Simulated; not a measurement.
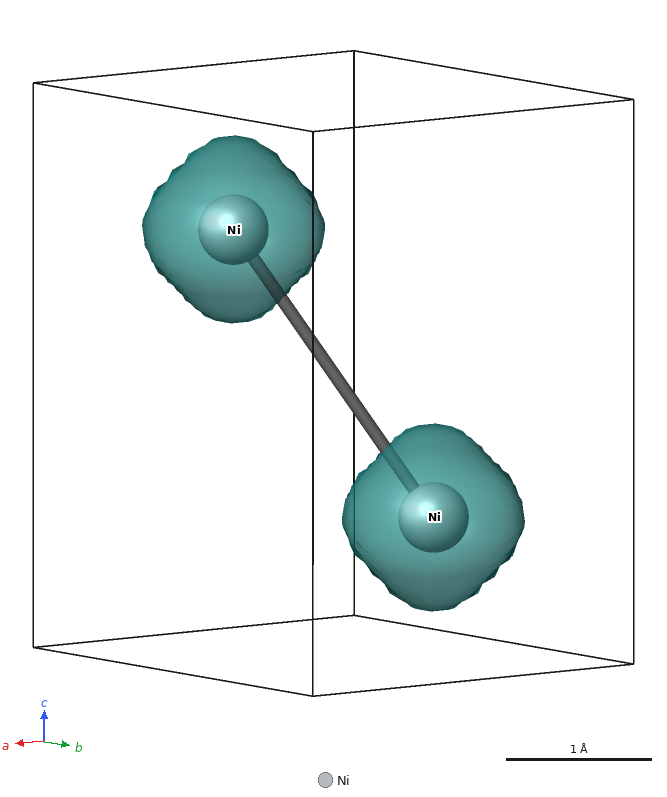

*Ni. Isosurfaces of the magnetisation density (up minus down) at +0.2 (teal) and −0.2 e/Å³ (pink), seen at an oblique angle. Sticks mark near contacts.*

Space group P6₃/mmc; a cell that goes back to a database of computed crystals (as listed there, or changed since), not necessarily the ambient phase; computed pressure about 9 GPa in this cell; spin-polarised.

These are results of an electronic-structure code, Kohn-Sham DFT of a periodic cell, r2SCAN, built-in PAW, not measurements.

The density is the valence pseudo-density of a PAW calculation; it isn't the true density close to the nuclei.

```cif
data_structure
_symmetry_space_group_name_H-M 'P 1'
_symmetry_Int_Tables_number 1
_cell_length_a 2.4149
_cell_length_b 2.4149
_cell_length_c 4.0178
_cell_angle_alpha 90.000
_cell_angle_beta 90.000
_cell_angle_gamma 120.000
_cell_volume 20.29
loop_
_atom_site_label
_atom_site_type_symbol
_atom_site_fract_x
_atom_site_fract_y
_atom_site_fract_z
_atom_site_occupancy
Ni1 Ni 0.66667 0.33333 0.75000 1
Ni2 Ni 0.33333 0.66667 0.25000 1
```

Question: Where is the spin, and how is it ordered?

Answer: The largest spin moments sit on Ni: +0.8 μB (×2) in one cell of 2 atoms: parallel moments (a ferromagnetic arrangement) in this solution. The cell of the calculation (2 atoms) carries 1.4 μB of net spin moment. Only one sign reaches the isovalue.

A run of the r2SCAN single point behind this (2 atoms in its input) needed 15 s (wall time) on 2 threads of Arm Neoverse V1, with a peak memory of 0.4 GiB. Command: `dft run input.yaml --threads 2 --pin off --max-ram 5632MiB --backend cpu --events-out ev --progress --plain --runs-dir out`. The host was shared, so the time is rough. The program was a development build.
